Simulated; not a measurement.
Input of the run:

```
crystal:
  lattice:
    - [4.0381735145, 0.0, 0.0]
    - [-2.0190867572, 3.4971608484, 0.0]
    - [0.0, 0.0, 5.3109405957]
  atoms:
    - { symbol: Te, position: [0.3333333333, 0.6666666667, 0.2568471024] }
    - { symbol: Te, position: [0.6666666667, 0.3333333333, 0.7431528976] }
    - { symbol: Pt, position: [0.0, 0.0, 0.0] }
kpoints:
  mp_grid: { grid: [12, 12, 6] }
  band_path:
    path:
      - [[0.0, 0.0, 0.0], [0.5, 0.0, 0.0], [0.333333333333, 0.333333333333, 0.0], [0.0, 0.0, 0.0], [0.0, 0.0, 0.5], [0.5, 0.0, 0.5], [0.333333333333, 0.333333333333, 0.5], [0.0, 0.0, 0.5]]
      - [[0.5, 0.0, 0.5], [0.5, 0.0, 0.0]]
      - [[0.333333333333, 0.333333333333, 0.5], [0.333333333333, 0.333333333333, 0.0]]
    npoints: 10
hamiltonian:
  xc: pbe
scf:
  occupations: { method: fermi_dirac, width: 0.02 }
  n_extra_bands: 4
output:
  forces: true
  stress: true
  eigenvalues: true
```

Launched with:
```bash
dft run input.yaml --threads 2 --pin off --max-ram 2211MiB --backend cpu --events-out ev --progress --plain --runs-dir out
```

Predict the main features of the band structure. The path is Γ–M–K–Γ–A–L–H–A|L–M|H–K.

A metal: 3 bands cross the Fermi level along this path. Bands cross the Fermi level on Γ–M, M–K, K–Γ, Γ–A, H–A and H–K, and not on A–L, L–H and L–M. At L the nearest levels lie 0.80 eV below and 0.50 eV above the Fermi level.

Spin-orbit coupling is left out, which matters for Pt.

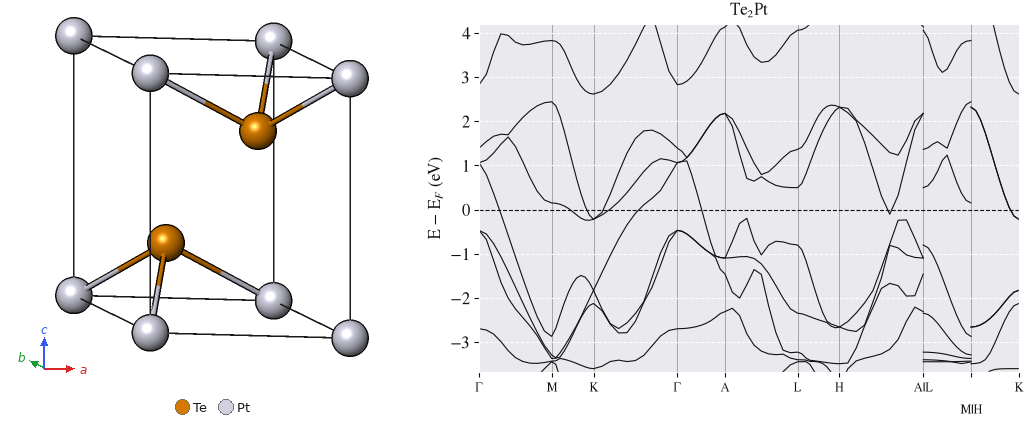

Band structure, beside the structure. Energies are counted from the Fermi level.

Run time: the PBE band structure behind this (3 atoms in its input) took 3.8 s of wall time on 2 threads (processor not recorded). The program was a development build.
